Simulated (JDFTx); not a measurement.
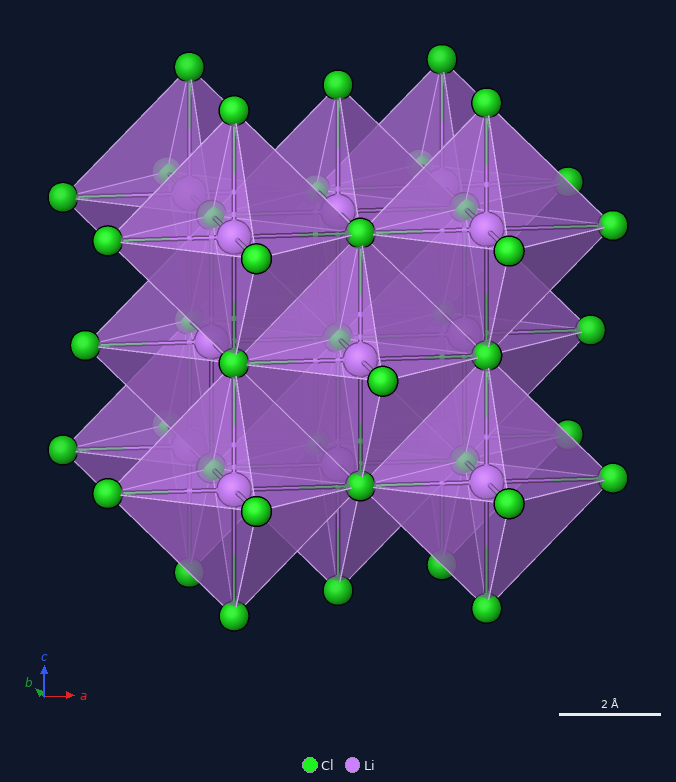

Fig. 1: The input geometry (polyhedral view of the cell 4 times as large as that of the calculation, set on its symmetry axes, seen slightly off an axis; polyhedra are completed across the faces of the cell). An atom can appear more than once, as a periodic image.

# LiCl: band-structure run

The run: band-structure run of LiCl (Fm-3m, 2 atoms in the cell). Method and program: Kohn-Sham DFT of a periodic cell, PBEsol, SG15-PBE-1.2, no spin polarisation (JDFTx 1.7.0 (patched build)).

The structure derives from an entry of the Crystallography Open Database.

Log:
```
*************** JDFTx 1.7.0 (patched build) ***************

Input parsed successfully to the following command list (including defaults):
[... the input with its defaults ...]

---------- Initializing the Grid ----------
R =
[            0      4.84671      4.84671  ]
[      4.84671            0      4.84671  ]
[      4.84671      4.84671            0  ]
unit cell volume = 227.705
G =
[   -0.64819    0.64819    0.64819  ]
[    0.64819   -0.64819    0.64819  ]
[    0.64819    0.64819   -0.64819  ]
Minimum fftbox size, Smin = [  56  56  56  ]
Chosen fftbox size, S = [  56  56  56  ]

---------- Initializing tighter grid for wavefunction operations ----------
R =
[            0      4.84671      4.84671  ]
[      4.84671            0      4.84671  ]
[      4.84671      4.84671            0  ]
unit cell volume = 227.705
G =
[   -0.64819    0.64819    0.64819  ]
[    0.64819   -0.64819    0.64819  ]
[    0.64819    0.64819   -0.64819  ]
Minimum fftbox size, Smin = [  40  40  40  ]
Chosen fftbox size, S = [  40  40  40  ]

---------- Exchange Correlation functional ----------
Initalized PBEsol GGA exchange.
Initalized PBEsol GGA correlation.

---------- Setting up pseudopotentials ----------
Width of ionic core gaussian charges (only for fluid interactions / plotting) set to 0

Reading pseudopotential file 'pseudo/Cl.upf':
  'Cl' pseudopotential, 'PBE' functional
  Generated using ONCVPSP code by D. R. Hamann
  7 valence electrons, 0 orbitals, 4 projectors, 602 radial grid points, with lMax = 1
  Core radius for overlap checks: 2.06 bohrs.

Reading pseudopotential file 'pseudo/Li.upf':
  'Li' pseudopotential, 'PBE' functional
  Generated using ONCVPSP code by D. R. Hamann
  3 valence electrons, 0 orbitals, 4 projectors, 602 radial grid points, with lMax = 1
  Core radius for overlap checks: 1.63 bohrs.

Initialized 2 species with 2 total atoms.

Folded 50 k-points by 1x1x1 to 50 k-points.

---------- Setting up k-points, bands, fillings ----------
No reducable k-points.
Computing the number of bands and number of electrons
Calculating initial fillings.
nElectrons:  10.000000   nBands: 10   nStates: 50

----- Setting up reduced wavefunction bases (one per k-point) -----
average nbasis = 2752.140 , ideal nbasis = 2751.413

---------- Setting up ewald sum ----------
Optimum gaussian width for ewald sums = 2.201293 bohr.
Real space sum over 1331 unit cells with max indices [  5  5  5  ]
Reciprocal space sum over 2197 terms with max indices [  6  6  6  ]

---------- Allocating electronic variables ----------
Reading n from file 'run.n' ... done
Initializing wave functions:  (No orbitals for LCAO)  bandwidth-limited random numbers

----------- Band structure minimization -------------
Minimization will be done independently for each quantum number.

---- Minimization of quantum number:     0  [ +0.0000000 +0.0000000 +0.0000000 ]  0.040000000 ----
BandDavidson: Iter:   0  Eband: +0.162336369238302
BandDavidson: Iter:   1  Eband: +0.065869743999288  dEband: -9.646663e-02
BandDavidson: Iter:   2  Eband: +0.033574392254096  dEband: -3.229535e-02
BandDavidson: Iter:   3  Eband: +0.025826021813585  dEband: -7.748370e-03
[... 713 lines of inner loops ...]
BandDavidson: Iter:  10  Eband: +0.016924872479166  dEband: -1.114654e-06
BandDavidson: Iter:  11  Eband: +0.016924349200455  dEband: -5.232787e-07
BandDavidson: Converged (dEband<1.000000e-06)
	FillingsUpdate:  mu: +0.100000000  nElectrons: 10.000000

Dumping 'bands.eigStats' ...
	eMin: -1.518987 at state 0 ( [ +0.000000 +0.000000 +0.000000 ] spin 0 )
	HOMO: +0.058996 at state 19 ( [ +0.046875 +0.046875 +0.093750 ] spin 0 )
	mu  : +0.100000
	LUMO: +0.282917 at state 20 ( [ +0.000000 +0.000000 +0.000000 ] spin 0 )
	eMax: +0.672254 at state 39 ( [ +0.500000 +0.500000 +0.500000 ] spin 0 )
	HOMO-LUMO gap: +0.223922
	Optical gap  : +0.224004 at state 20 ( [ +0.000000 +0.000000 +0.000000 ] spin 0 )
Done!
```

The run was set up as follows.

Input:
```
lattice \
    0.0000000000     4.8467128727     4.8467128727 \
    4.8467128727     0.0000000000     4.8467128727 \
    4.8467128727     4.8467128727     0.0000000000
coords-type Cartesian
ion Cl     4.8467128727     4.8467128727     4.8467128727 1
ion Li     0.0000000000     0.0000000000     0.0000000000 1

ion-species pseudo/Cl.upf
ion-species pseudo/Li.upf
elec-cutoff 40 320
elec-ex-corr gga-PBEsol
elec-smearing Fermi 0.0018374661
elec-n-bands 10
electronic-minimize nIterations 30 energyDiffThreshold 1e-06
davidson-band-ratio 1.3
forces-output-coords Cartesian
include path.kpoints
symmetries none
fix-electron-density run.$VAR

dump-name bands.$VAR
dump End Ecomponents EigStats BandEigs Kpoints Forces
```

File path.kpoints:
```
kpoint +0.0000000000 +0.0000000000 +0.0000000000 0.020000000000
kpoint +0.0714285714 +0.0000000000 +0.0714285714 0.020000000000
kpoint +0.1428571429 +0.0000000000 +0.1428571429 0.020000000000
kpoint +0.2142857143 +0.0000000000 +0.2142857143 0.020000000000
kpoint +0.2857142857 +0.0000000000 +0.2857142857 0.020000000000
kpoint +0.3571428571 +0.0000000000 +0.3571428571 0.020000000000
kpoint +0.4285714286 +0.0000000000 +0.4285714286 0.020000000000
kpoint +0.5000000000 +0.0000000000 +0.5000000000 0.020000000000
kpoint +0.5000000000 +0.0833333333 +0.5833333333 0.020000000000
kpoint +0.5000000000 +0.1666666667 +0.6666666667 0.020000000000
kpoint +0.5000000000 +0.2500000000 +0.7500000000 0.020000000000
kpoint +0.4375000000 +0.3125000000 +0.7500000000 0.020000000000
kpoint +0.3750000000 +0.3750000000 +0.7500000000 0.020000000000
kpoint +0.3281250000 +0.3281250000 +0.6562500000 0.020000000000
kpoint +0.2812500000 +0.2812500000 +0.5625000000 0.020000000000
kpoint +0.2343750000 +0.2343750000 +0.4687500000 0.020000000000
kpoint +0.1875000000 +0.1875000000 +0.3750000000 0.020000000000
kpoint +0.1406250000 +0.1406250000 +0.2812500000 0.020000000000
kpoint +0.0937500000 +0.0937500000 +0.1875000000 0.020000000000
kpoint +0.0468750000 +0.0468750000 +0.0937500000 0.020000000000
kpoint +0.0000000000 +0.0000000000 +0.0000000000 0.020000000000
kpoint +0.0833333333 +0.0833333333 +0.0833333333 0.020000000000
kpoint +0.1666666667 +0.1666666667 +0.1666666667 0.020000000000
kpoint +0.2500000000 +0.2500000000 +0.2500000000 0.020000000000
kpoint +0.3333333333 +0.3333333333 +0.3333333333 0.020000000000
kpoint +0.4166666667 +0.4166666667 +0.4166666667 0.020000000000
kpoint +0.5000000000 +0.5000000000 +0.5000000000 0.020000000000
kpoint +0.5250000000 +0.4500000000 +0.5250000000 0.020000000000
kpoint +0.5500000000 +0.4000000000 +0.5500000000 0.020000000000
kpoint +0.5750000000 +0.3500000000 +0.5750000000 0.020000000000
kpoint +0.6000000000 +0.3000000000 +0.6000000000 0.020000000000
kpoint +0.6250000000 +0.2500000000 +0.6250000000 0.020000000000
kpoint +0.5625000000 +0.2500000000 +0.6875000000 0.020000000000
kpoint +0.5000000000 +0.2500000000 +0.7500000000 0.020000000000
kpoint +0.5000000000 +0.2916666667 +0.7083333333 0.020000000000
kpoint +0.5000000000 +0.3333333333 +0.6666666667 0.020000000000
kpoint +0.5000000000 +0.3750000000 +0.6250000000 0.020000000000
kpoint +0.5000000000 +0.4166666667 +0.5833333333 0.020000000000
kpoint +0.5000000000 +0.4583333333 +0.5416666667 0.020000000000
kpoint +0.5000000000 +0.5000000000 +0.5000000000 0.020000000000
kpoint +0.4791666667 +0.4791666667 +0.5416666667 0.020000000000
kpoint +0.4583333333 +0.4583333333 +0.5833333333 0.020000000000
kpoint +0.4375000000 +0.4375000000 +0.6250000000 0.020000000000
kpoint +0.4166666667 +0.4166666667 +0.6666666667 0.020000000000
kpoint +0.3958333333 +0.3958333333 +0.7083333333 0.020000000000
kpoint +0.3750000000 +0.3750000000 +0.7500000000 0.020000000000
kpoint +0.6250000000 +0.2500000000 +0.6250000000 0.020000000000
kpoint +0.5833333333 +0.1666666667 +0.5833333333 0.020000000000
kpoint +0.5416666667 +0.0833333333 +0.5416666667 0.020000000000
kpoint +0.5000000000 +0.0000000000 +0.5000000000 0.020000000000
```

Launch command:
```bash
jdftx -c 1 -i bands.in -o bands.out
```

Summary:

- outcome: converged
- space group (tolerance 0.01 Å): Fm-3m (225)
- electrons treated: 10
- gap on the band path: 6.09 eV
- hardware: 1 thread of Intel Xeon @ 2.50GHz (Skylake/Cascade Lake), 32 GiB of memory available, shared host
- wall time: 18 s
- peak memory: 0.11 GiB
